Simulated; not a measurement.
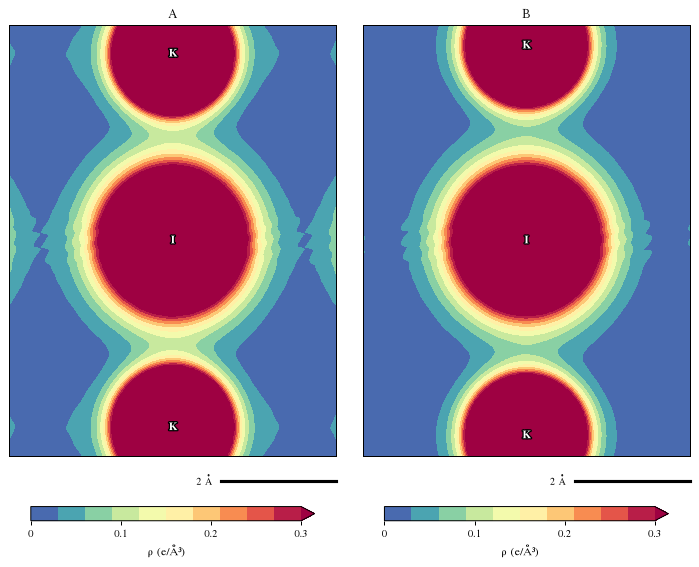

KI. The valence charge density (pseudo) of two cells that differ in size and shape, on the (11̄0) plane of each (indices in the axes of the calculation cell), at one length scale and on one colour scale; one has 34.1 and the other 42.0 Å³ an atom.

Method: DFT PBE, scalar-relativistic, plane waves, PAW.

Core electrons are frozen (PAW), and the valence fields are smoothed inside the atomic spheres.

Question: Which panel shows the smaller cell, and what does the compression change?

Answer: Panel A is the smaller cell, by 19 % in volume. From the larger cell to the smaller, the shortest K–I contact goes from 3.38 to 3.24 Å, and the density at its midpoint from 0.11 to 0.14 e/Å³; the pressure goes from 1.4 to 7 GPa; the Kohn–Sham gap goes from 4.1 eV to 4.4 eV.

Cost: of two timed runs behind this (PBE single point; inputs of 2 atoms), the shorter needed 2 s of wall time and the longer 3.9 s, on one thread of Arm Neoverse V1. The hosts were shared with other jobs. The program was a development build.
